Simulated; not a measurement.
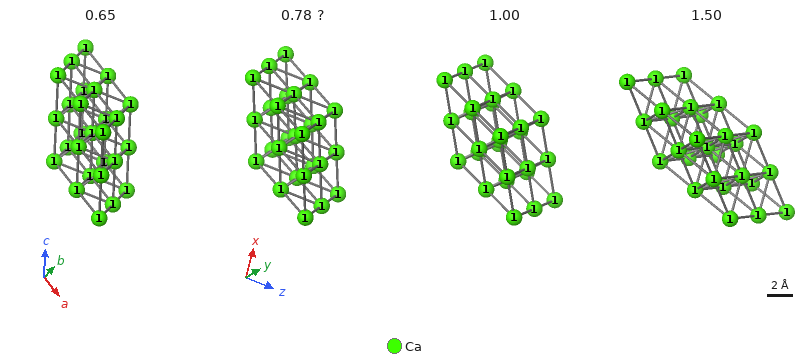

Energy scan for a crystal of Ca (Im-3m), in which the ratio of the cell's length along z to its lengths across, counted as 1 for the reference, is changed at fixed volume (a tetragonal or Bain path), with the atoms kept at their fractional coordinates. x, y and z are the Cartesian axes of the input. Style: ball-and-stick. Shown: the cell of the calculation, repeated 2 × 2 × 2 with one cell outlined, slightly off an axis.

These are results of DFT r2SCAN, scalar-relativistic, plane waves, PAW, not measurements. Settings: plane-wave cutoff 500 eV; k-point mesh 16 × 16 × 16; occupations gaussian; smearing width 0.15 eV; no spin polarisation. Energies (free energies at the smearing named) are counted from the cell as listed in its source, which wasn't relaxed.

| axial ratio over its reference value | energy change (meV/atom) |
| --- | --- |
| 0.650 | 289 |
| 0.707 | 149 |
| 0.780 | ? |
| 0.850 | 14 |
| 0.920 | 2 |
| 0.960 | 0 |
| 1.000 | 0 |
| 1.050 | 0 |
| 1.100 | −1 |
| 1.200 | −6 |
| 1.300 | −10 |
| 1.414 | −14 |
| 1.500 | −11 |

Q: One row is withheld. What is its energy?

A: A straight line between the two neighbours gives 80 meV/atom. A cubic through the four nearest rows (0.650, 0.707, 0.850, 0.920) gives, with Lagrange weights, (−0.2324)(289) + (0.7338)(149) + (0.6636)(14) + (−0.1650)(2) = 51 meV/atom. The calculation gives 53 meV/atom, so the cubic is 2 meV/atom too low and the straight line 27 meV/atom too high, as the curve bends upwards here.

The whole profile:

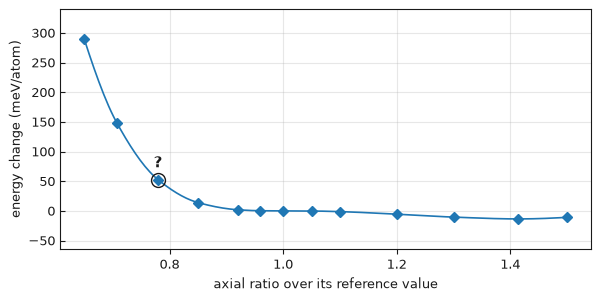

Run times: 13 of the runs behind this (r2SCAN single point) took 8.1 to 27 s of wall time each (median 19 s), on one thread of Arm Neoverse V1. Launch command: `dft run input.yaml --threads 1 --pin off --max-ram 2560MiB --backend cpu --events-out ev --progress --plain --runs-dir out`. The hosts were shared with other jobs. The program was a development build.
